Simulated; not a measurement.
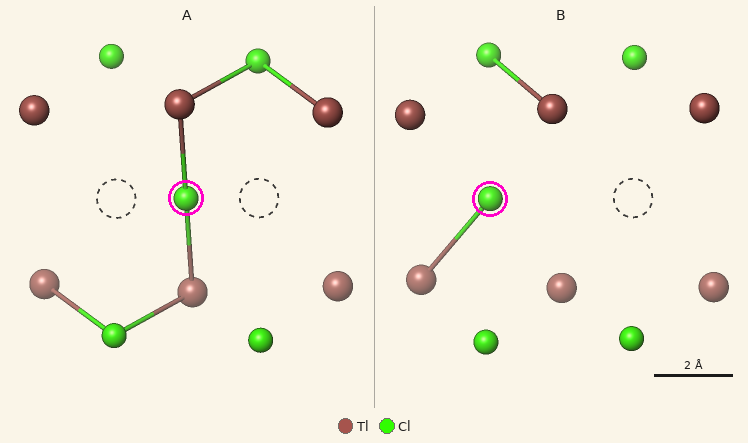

A vacancy jump of chlorine in TlCl (Pm-3m phase), in a cell of charge +1 (on a uniform background) with 23 atoms, whose images lie 9.2 Å apart. One frame is the relaxed vacancy; in the other the neighbouring Cl atom (ringed) was set half-way along its jump of 3.77 Å and all atoms were relaxed in the symmetry of that start. Dashed circles mark empty sites. Style: ball-and-stick. Shown: the slice 3.8 Å thick through the jump, out to 5.1 Å from its middle, across the jump.

Method: DFT PBEsol, scalar-relativistic, plane waves, PAW. Settings: plane-wave cutoff 420 eV; k-point mesh 4 × 4 × 4; occupations gaussian; smearing width 0.05 eV; no spin polarisation; atoms relaxed in a fixed cell; force threshold 0.02 eV/Å.

> Which frame is the half-way one, and how far apart are the two in energy?

Frame A is the half-way start after relaxation. It lies 0.22 eV above the relaxed vacancy. The atom stays half-way, on the straight line. The symmetry of the start was kept and can hold it there, so for a path with one hump at the middle this is the barrier or an upper bound to it. There it has 4 Tl as nearest neighbours, the closest at 2.90 Å. The gap on the mesh is 1.74 eV with the relaxed vacancy and 1.61 eV half-way.

Limits of the set-up: the cell is charged, on a uniform background, and energies carry no finite-size correction.

Run times: of two of the runs behind this (PBEsol relaxation; inputs of 23 atoms), the shorter took 2.1 min of wall time and the longer 4.1 min, on 4 threads of AMD EPYC 7R13 (Zen 3). Launch command: `dft run input.yaml --threads 4 --pin off --max-ram 9216MiB --backend cpu --events-out ev --progress --plain --runs-dir out`. The hosts were shared with other jobs. The program was a development build.
